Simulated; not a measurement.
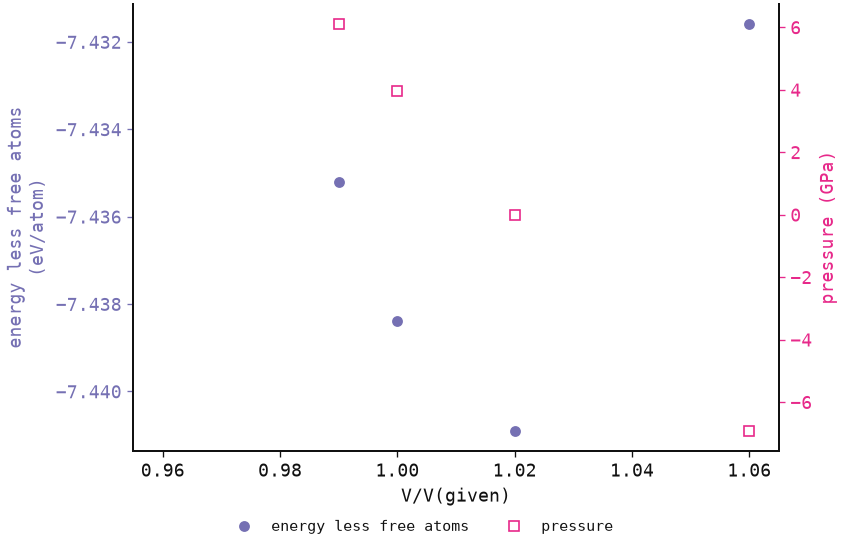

The figure shows the energy less free atoms and pressure against V/V(given) for AlN, space group P6_3mc (No. 186).

Starting cell:
```
Al N
1.0
     3.11100    0.00000    0.00000
    -1.55550    2.69421    0.00000
     0.00000    0.00000    4.97800
Al N
2 2
Direct
  0.33333 0.66667 0.00000
  0.66667 0.33333 0.50000
  0.33333 0.66667 0.38500
  0.66667 0.33333 0.88500
```

How it was computed, with an electronic-structure code: periodic Kohn-Sham DFT of a crystal at fixed atoms, scaled to the stated factor times the given cell; pressure positive in compression, energy less spherical unpolarised free atoms. Level: PBE.

method all-electron LAPW; relativity scalar; k mesh 11×11×6; occupations Fermi–Dirac; smearing width 0.02 eV; basis error target 1 (meV/atom); nucleus Gaussian.

V(given) is 10.43 Å³/atom.

The point at V/V(given) 0.96 is left out of the plot. What does the calculation give there?

```json
{"V/V(given)": "0.96", "energy less free atoms (eV/atom)": "-7.4166", "pressure (GPa)": "13.2"}
```

Caveats: the atomic fractions, and in a volume scan the shape, are frozen while scaling, which makes layered, chain and framework solids too stiff.

Timing: 5 timed runs behind this (inputs of 4 atoms) took 47 to 78 s of wall time each (median 48 s), on one thread of Arm Neoverse V1 or Intel Xeon Platinum 8259CL (Skylake/Cascade Lake). Launch command: `dft run input.yaml --threads 1 --pin off --max-ram 4096MiB --backend cpu --events-out ev --progress --plain --runs-dir out`. The hosts were shared, and the program was a development build.
